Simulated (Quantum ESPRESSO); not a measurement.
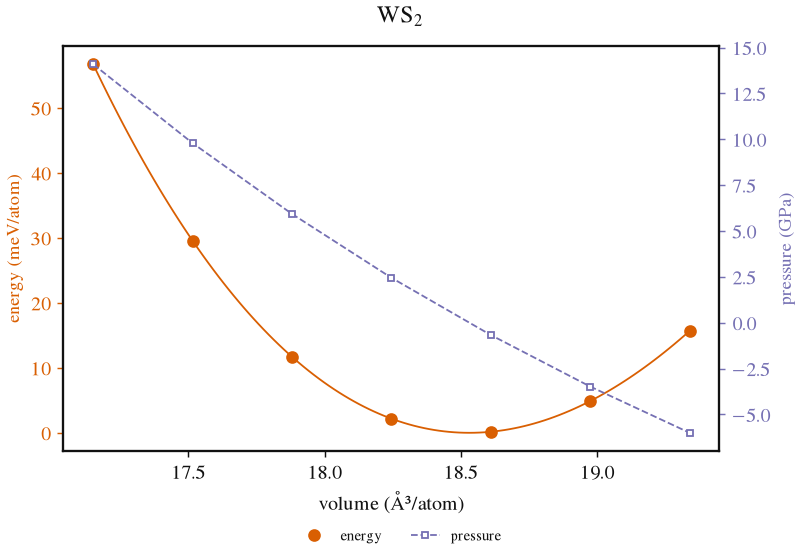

Plotted: energy and pressure against volume for WS₂, space group P6_3/mmc (No. 194).

The given structure:
```yaml
crystal:
  lattice:
    - [3.18000, 0.00000, 0.00000]
    - [-1.59000, 2.75396, 0.00000]
    - [0.00000, 0.00000, 12.50000]
  atoms:
    - { symbol: W, position: [0.66667, 0.33333, 0.75000] }
    - { symbol: W, position: [0.33333, 0.66667, 0.25000] }
    - { symbol: S, position: [0.66667, 0.33333, 0.37500] }
    - { symbol: S, position: [0.33333, 0.66667, 0.87500] }
    - { symbol: S, position: [0.66667, 0.33333, 0.12500] }
    - { symbol: S, position: [0.33333, 0.66667, 0.62500] }
```

Calculation (Quantum ESPRESSO 7.5): plane-wave DFT, no spin polarisation; energies at scaled volumes of the given cell, shape and fractions fixed, counted from the fit's minimum, third-order Birch-Murnaghan fit. Level: PBE.

```json
{"setting": "k mesh", "value": "10×10×3"}
{"setting": "occupations", "value": "Fermi–Dirac"}
{"setting": "smearing width", "value": "0.05 eV"}
{"setting": "potentials", "value": "SSSP 1.3 efficiency PBE"}
{"setting": "wave cutoff", "value": "748.3 eV"}
{"setting": "density cutoff", "value": "5987 eV"}
```

Question: What equilibrium volume and bulk modulus follow from the curve?

Answer: A third-order Birch–Murnaghan fit gives V0 = 18.53 Å³/atom, B0 = 154 GPa and B′ = 4.4.

Question: Read off the course of the pressure.

Answer: It falls from 14.09 GPa at volume 17.15 Å³/atom to −6.00 GPa at 19.34 Å³/atom, and changes sign near 18.53 Å³/atom.

Note: the atomic fractions, and in a volume scan the shape, are frozen while scaling, which makes layered, chain and framework solids too stiff.

The computed values:

```tsv
volume (Å³/atom)	energy (meV/atom)	pressure (GPa)
17.15	56.72	14.09
17.52	29.56	9.79
17.88	11.69	5.93
18.25	2.17	2.45
18.61	0.16	-0.67
18.97	4.90	-3.48
19.34	15.70	-6.00
```

Cost: the PBE equation of state behind this (6 atoms in its input) needed 9.9 min of wall time on 2 MPI ranks of Arm Neoverse V1. The command was `OMP_NUM_THREADS=1 mpirun -n 2 pw.x -nk 2 -in pw.in > pw.out`. The host was shared with other jobs.
